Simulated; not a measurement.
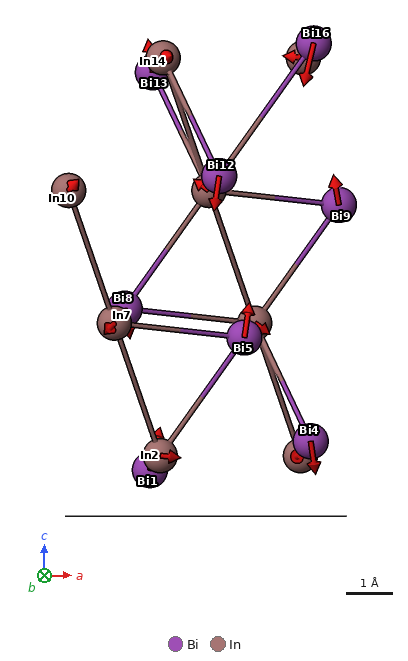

A relaxation of a slab of composition InBi (cut from the P4/nmm phase). The starting structure is drawn; red arrows show the displacements, 3 times their true length.

Style: ball-and-stick. Shown: the cell of the calculation, outlined in the plane, without the vacuum, along the b axis.

The slab is the (1 1 1) face of InBi.

Method: DFT PBE, scalar-relativistic, plane waves, PAW.

The input:
```yaml
crystal:
  lattice:
    - [7.0875632832, 0.0, 0.0]
    - [3.6007806704, 6.104746666, 0.0]
    - [0.0, 0.0, 24.2835262004]
  atoms:
    - { symbol: Bi, position: [0.3002639261, 0.8002639261, 0.3088513562] }
    - { symbol: In, position: [0.3368885476, 0.3368885476, 0.3217688773] }
    - { symbol: In, position: [0.8368885476, 0.8368885476, 0.3217688773] }
    - { symbol: Bi, position: [0.873513169, 0.373513169, 0.3346863984] }
    - { symbol: Bi, position: [0.6371524737, 0.1371524737, 0.4276721046] }
    - { symbol: In, position: [0.6737770951, 0.6737770951, 0.4405896258] }
    - { symbol: In, position: [0.1737770951, 0.1737770951, 0.4405896258] }
    - { symbol: Bi, position: [0.2104017166, 0.7104017166, 0.4535071469] }
    - { symbol: Bi, position: [0.9740410213, 0.4740410213, 0.5464928531] }
    - { symbol: In, position: [0.0106656427, 0.0106656427, 0.5594103742] }
    - { symbol: In, position: [0.5106656427, 0.5106656427, 0.5594103742] }
    - { symbol: Bi, position: [0.5472902641, 0.0472902641, 0.5723278954] }
    - { symbol: Bi, position: [0.3109295688, 0.8109295688, 0.6653136016] }
    - { symbol: In, position: [0.3475541903, 0.3475541903, 0.6782311227] }
    - { symbol: In, position: [0.8475541903, 0.8475541903, 0.6782311227] }
    - { symbol: Bi, position: [0.8841788117, 0.3841788117, 0.6911486438] }
basis:
  ecutwfc: 420
kpoints:
  mp_grid: { grid: [6, 6, 1] }
hamiltonian:
  xc: pbe
scf:
  occupations: { method: gaussian, width: 0.1 }
output:
  forces: true
  eigenvalues: true
relax:
  adjacent_minimum: "off"
  f_tol: 0.02
  max_steps: 60
efield:
  axis: 3
  dipole_correction: true
  ramp_width: 0.04
```

Launched with:
```bash
dft run input.yaml --threads 4 --pin off --max-ram 10240MiB --backend cpu --events-out ev --progress --plain --runs-dir out
```

**Atoms of which element are displaced furthest, and by how much?**

Bismuth: up to 0.35 Å, against 0.16 Å for indium.

**What did the optimiser do to the structure, and how much energy did it gain?**

The energy falls by 0.485 eV per cell of the calculation in 7 geometry steps. Largest force component: 0.39 eV/Å at the start, 0.0077 eV/Å at the end. The largest moves relative to the layer's centre, 0.35 Å, are those of Bi1 and Bi16. Bi1 goes at 26° to the normal (+c side). Largest moves by element: Bi 0.35 Å, In 0.16 Å. The cell stays as it was. Some distances before and after: Bi1–Bi8 3.683 → 3.192 Å, Bi5–Bi12 3.683 → 3.243 Å, Bi1–In6 3.954 → 3.645 Å, In14–In15 3.515 → 3.264 Å. Among the angles between lasting bonds that change: In6–Bi9–In7 67.2° → 58.6°, In10–In15–Bi16 123.6° → 116.0°, Bi8–In10–Bi13 112.8° → 120.2°.

Run time: the PBE relaxation behind this (16 atoms in its input) took 8.9 min of wall time on 4 threads of Arm Neoverse V1, with a peak memory of 3.6 GiB. The host was shared with other jobs. The program was a development build.
